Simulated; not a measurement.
The structure in question:

```
Al H
1.0
     2.83628    0.00000    0.00000
    -1.41814    2.45629    0.00000
     0.00000    0.00000   37.64430
Al H
9 1
Direct
  0.33333 0.66667 0.24108
  0.00000 0.00000 0.30299
  0.66667 0.33333 0.36490
  0.00000 0.00000 0.42681
  0.33903 0.67807 0.48775
  0.00986 0.01972 0.54878
  0.68163 0.36327 0.61083
  0.02117 0.04235 0.67294
  0.35784 0.71568 0.73241
  0.69120 0.38240 0.75892
```

### What does this file describe?

Formula: Al$_{9}$H. In the cell are 9 Al, 1 H, which makes 1 formula unit. The H atoms are each bonded to three Al in a trigonal pyramidal arrangement at 1.92 Å. Within bonding distance, the neighbour counts come to Al 9 to 12 (mean 11.7). The contacts within bonding distance build Al9H layers parallel to (001).

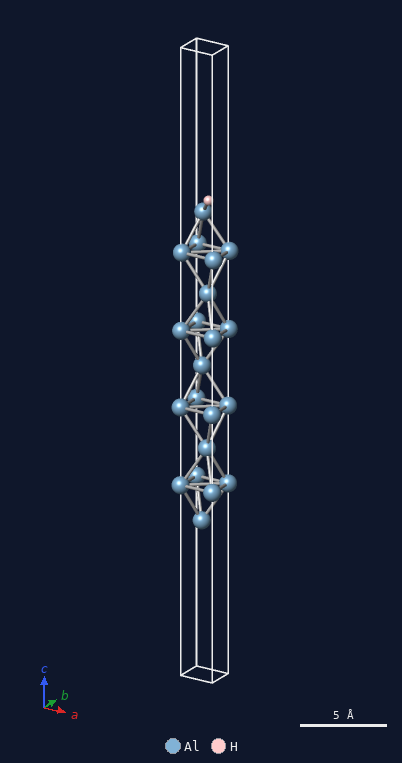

Drawn in the ball-and-stick manner and seen slightly off an axis. The outline marks the simulation cell.

The initial geometry was a structure based on an entry of the Materials Project, from which, or from its relaxed cell, a slab was cut and an adsorbate added. The atoms were relaxed in a fixed cell with DFT PBEsol, scalar-relativistic, plane waves, PAW, but for four held in place.

The PBEsol relaxation behind this (10 atoms in its input) took 10 min (wall time) on one thread of Intel Xeon at 2.5 GHz (Skylake/Cascade Lake), with a peak memory of 0.59 GiB. Launch command: `dft run input.yaml --threads 1 --pin off --max-ram 2560MiB --backend cpu --events-out ev --progress --plain --runs-dir out`. The host was shared, and the program was a development build.
